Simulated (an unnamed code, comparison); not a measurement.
System: CaCu₃Ti₄O₁₂ (cubic ordered perovskite), space group Im-3 (No. 204).

How it was computed, with the unnamed code: density functional and related methods for the ideal system with static nuclei, beside a published experiment.

| setting | value |
| --- | --- |
| measurement temperature | 300 K |
| method | PBE |
| wave cutoff | 420 eV |
| k mesh | 6x6x6 |

The measurement: synchrotron powder XRD, Rietveld; powder.

What does the calculation give for the comparison of calculated and measured values of the bond length? The cases: Ca-O no.3; Cu-O no.1; Ti-O no.2.

The mean deviation, computed less measured, is 0.009 Å and the mean absolute deviation 0.009 Å; every computed value is too high. The largest miss is that of Ti-O no.2: 1.979 computed against 1.959 Å measured. The values, computed (measured): Ca-O no.3 2.614 (2.609); Cu-O no.1 1.978 (1.977); Ti-O no.2 1.979 (1.959).

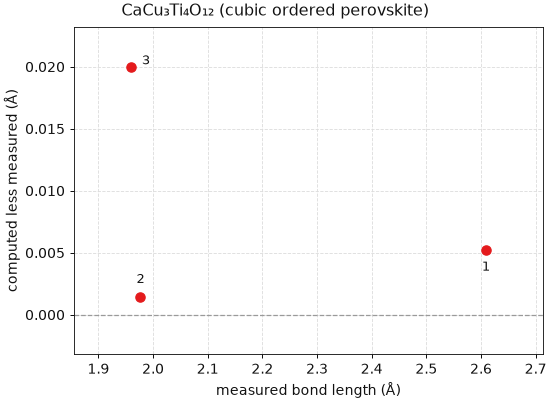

The deviations are plotted against the measured values. Points: 1 = Ca-O no.3; 2 = Cu-O no.1; 3 = Ti-O no.2.

Caveats: about the measurement of Cu-O no.1: paper prints multiplicity x2, whereas the square-planar coordination has four equal short bonds; same square-planar Cu–O bond; four equal bonds by symmetry, despite the printed multiplicity.

Notes kept with the whole set of runs made for this paper; some concern runs or levels that aren't shown here:
- Several PBE runs start on purpose from the saved state of the run before and warn of a different spin seed; their moments stay within 0.005 μB of the ground state's.
- Several PBE+U runs start on purpose from the saved state of the run before and warn of a different spin seed; their moments stay within 0.005 μB of the ground state's.
- Under +U the open shells can settle in a state that is not the lowest; the run searched for lower states on a coarse mesh only.

Wall times with 20 atoms in the input, where recorded: PBE+U relaxation, 11 s on 8 threads of Intel Xeon 6975P-C (Granite Rapids); PBE cell relaxation, 75 s on 8 threads of AMD EPYC 7R43 (Zen 3). Launch command: `dft run input.yaml --threads 8 --pin off --max-ram 22528MiB --backend cpu --events-out ev --progress --plain --runs-dir out`. The times give a sense of scale, and aren't a controlled comparison. The hosts were shared, so the times are rough. The unnamed code was a development build.
